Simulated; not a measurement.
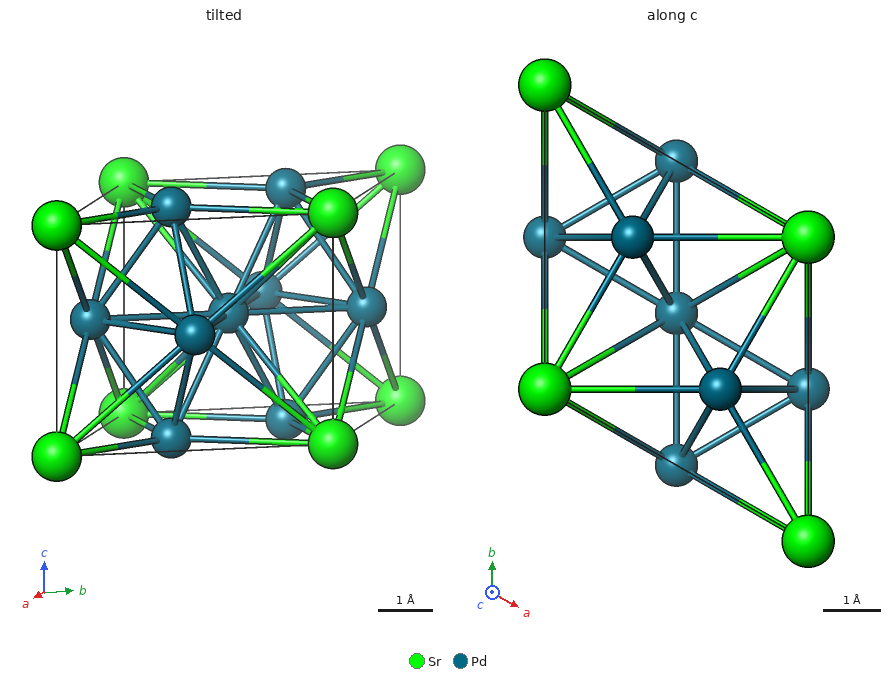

Drawn in the ball-and-stick manner and seen slightly off an axis and along the c axis. Atoms at the boundary of the conventional unit cell (the box) are drawn once for each face, edge or corner they touch. Cell: a = 5.36 Å, b = 5.36 Å, c = 4.35 Å, α = 90.00°, β = 90.00°, γ = 120.00°.

The structure was taken from a structure as deposited in the Crystallography Open Database. Earlier steps of the study, as a rule a relaxation of our own, may have changed the cell and positions, so they can lie some per cent off the listed ones. It was run through an electronic-structure code as a DFT input.

### What can be read from this drawing?

It has the composition SrPd₅. The space group is P6/mmm (No. 191); the lattice is primitive hexagonal. It belongs to the family called CaCu₅ type. With Z = 1, the cell contains 1 Sr, 5 Pd. Sr is coordinated by 18 Pd at about 3.1 to 3.5 Å. The bonds build a three-dimensional framework.

Calculation details: DFT PBEsol, scalar-relativistic, plane waves, PAW; a basis cut at 420 eV, k-points on a 12×12×8 grid, Gaussian smearing of 0.1 eV, no spin polarisation.

### Does it come out as a metal, or with a gap?

No gap: in this calculation bands cross the Fermi level.

### What net charge does each kind of atom have (Bader)?

Sr +1.37 e; Pd -0.27 e.

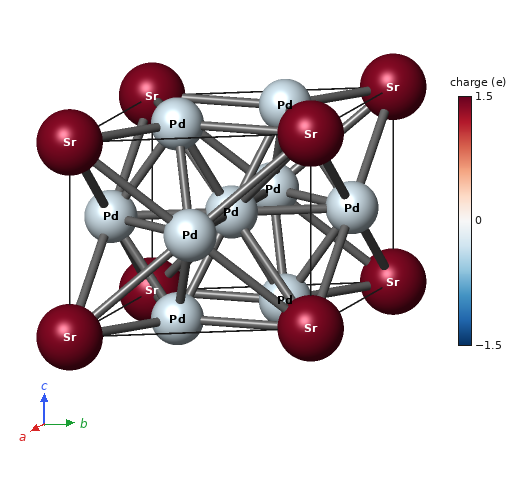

The atoms coloured by those charges. The run's cell of 6 atoms is drawn.

### Is the structure in equilibrium?

Yes. All forces vanish to within 0.01 eV/Å. The pressure is 0.0 GPa, close to zero.

A run of the PBEsol single point behind this (6 atoms in its input) needed 2.5 min of wall time on one thread of Intel Xeon Platinum 8124M (Skylake/Cascade Lake), with a peak memory of 1.2 GiB. Launch command: `dft run input.yaml --threads 1 --pin off --max-ram 2560MiB --backend cpu --events-out ev --progress --plain --runs-dir out`. The host was shared with other jobs. The program was a development build.
